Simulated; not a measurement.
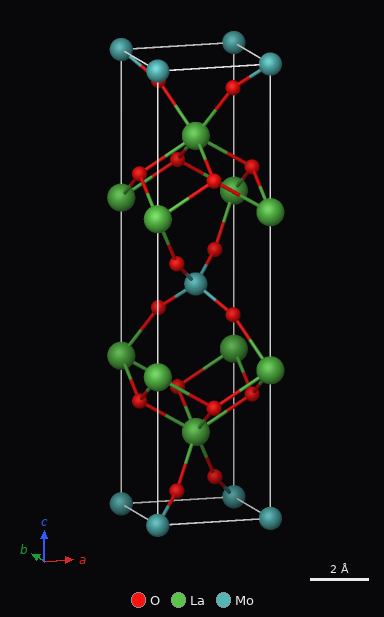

Crystal structure, ball-and-stick style, seen slightly off an axis. The edges of the conventional unit cell are marked. Cell: a = 4.13 Å, b = 4.13 Å, c = 16.14 Å, α = 90.00°, β = 90.00°, γ = 90.00°.

The model is a structure as deposited in the Crystallography Open Database, scaled to 102.8 % of the listed volume; its atoms and cell weren't optimised. The program was used for an electronic-structure calculation on it.

Question: Summary of the structure:

Answer: The stoichiometry is La₂MoO₆. Space group I-42m (No. 121), lattice body-centred tetragonal. Atoms per cell: 18 (4 La, 2 Mo, 12 O). The neighbours of La are six O in a distorted trigonal prismatic arrangement at about 2.3 to 2.4 Å. Mo is linked to four O in a tetrahedral arrangement at about 1.8 Å. O takes two kinds of site: 8i with one La and one Mo (about 2.3 Å to La, 1.8 Å to Mo); 4d with four La in a distorted tetrahedral arrangement at about 2.4 Å. The bonds build a three-dimensional framework.

The calculation used DFT, PAW plane waves, HSE06, with plane-wave cutoff 420 eV, k-points about 0.52 Å⁻¹ apart, Fermi-Dirac smearing of 0.02 eV, no spin polarisation.

Question: What is the band gap, if any?

Answer: An insulator at this level, with a gap of 4.28 eV on the k-mesh.

Question: List the Bader charges.

Answer: La +2.20 e; Mo +2.79 e; O -1.40 to -1.10 e.

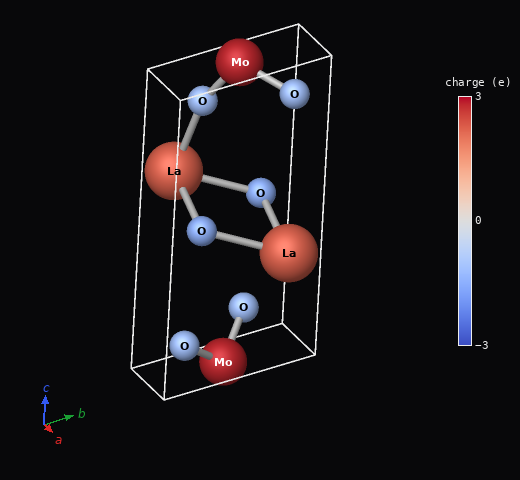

The atoms coloured by those charges. The run's cell of 9 atoms is drawn, so axes and origin can differ from the first picture.

Question: Can this geometry be taken as optimised?

Answer: No. The largest force is 1.86 eV/Å, on La. The pressure is 6.7 GPa, so the cell would expand.

Run time: the run behind this (9 atoms in its input) took 86 s (wall time) on 2 threads (processor not recorded). The program was a development build.
